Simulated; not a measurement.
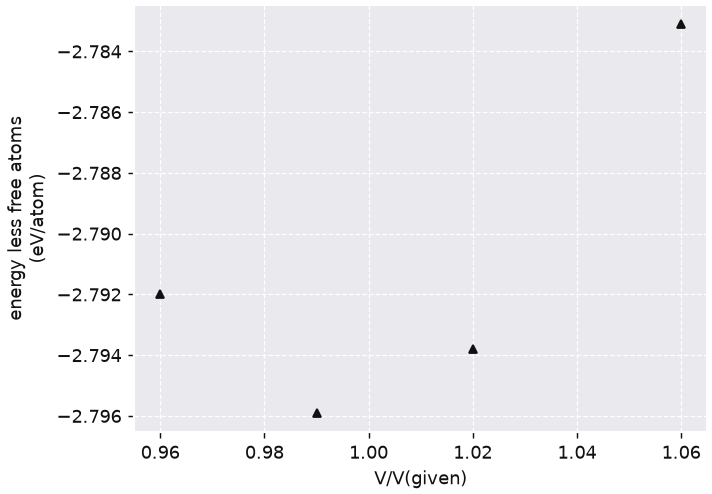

The picture above shows the energy less free atoms against V/V(given) for MgI₂, space group P-3m1 (No. 164).

Starting cell:
```
Mg I
1.0
     4.15370    0.00000    0.00000
    -2.07690    3.59720    0.00000
     0.00000    0.00000    6.86200
Mg I
1 2
Cartesian
  0.0000 0.0000 0.0000
  0.0000 2.3981 5.1989
  2.0768 1.1991 1.6631
```

Computed with an electronic-structure code: periodic Kohn-Sham DFT of a crystal at fixed atoms, scaled to the stated factor times the given cell; pressure positive in compression, energy less spherical unpolarised free atoms. Level: PBEsol.

- method: all-electron LAPW
- relativity: scalar
- k mesh: 7×7×4
- occupations: Fermi–Dirac
- smearing width: 0.03 eV
- basis error target: 1 (meV/atom)
- nucleus: Gaussian

V(given) is 34.18 Å³/atom.

From this curve and the settings, what does the calculation give for the pressure at the same points?

The pressure falls from 1.140 GPa at V/V(given) 0.96 to −1.712 GPa at 1.06, and changes sign near 0.99.

| V/V(given) | pressure (GPa) |
| --- | --- |
| 0.96 | 1.140 |
| 0.99 | 0.115 |
| 1.02 | −0.754 |
| 1.06 | −1.712 |

Limits of the calculation: no spin-orbit coupling on heavy atoms; the atomic fractions, and in a volume scan the shape, are frozen while scaling, which makes layered, chain and framework solids too stiff.

Time and hardware: 4 timed runs behind this (inputs of 3 atoms) needed 17 s of wall time each, on one thread of Arm Neoverse V2. Launch command: `dft run input.yaml --threads 1 --pin off --max-ram 4096MiB --backend cpu --events-out ev --progress --plain --runs-dir out`. The hosts were shared with other jobs. The program was a development build.
